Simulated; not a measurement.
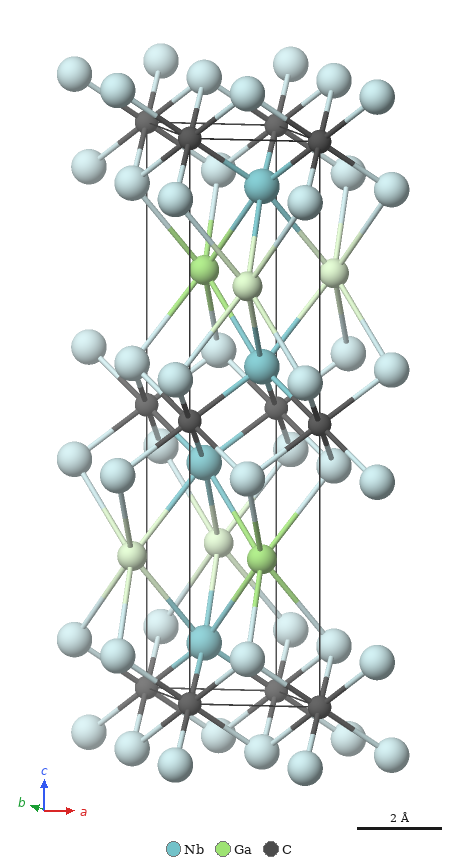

Ball-and-stick drawing of the structure, looking slightly off an axis. Lines trace the edges of the conventional unit cell. Bonds that leave the box are completed with the atoms at their other ends, in fainter colours.

Treated as bonds: C–Nb up to 2.77 Å, Ga–Nb up to 3.25 Å (cut-off distances).

Q: Work out the formula from the picture.

A: Nb2GaC. The cell holds 4 Nb, 2 Ga, 2 C, counting shared atoms by their share.

Q: Which of the 230 space groups is it?

A: P6_3/mmc (No. 194), with Nb on 4f, Ga on 2d and C on 2a.

Q: How do the bonded atoms link up through the crystal?

A: The bonds build a three-dimensional framework.

Source of the structure: a structure listed in the Materials Project. Earlier steps of the study, as a rule a relaxation of our own, may have changed the cell and positions, so they can lie some per cent off the listed ones. A calculation with the program used it as input.

Time and hardware: the PBE single point behind this (8 atoms in its input) needed 3.8 s (wall time) on one thread of Arm Neoverse V2, with a peak memory of 0.4 GiB. The host was shared, so the time is rough. The program was a development build.
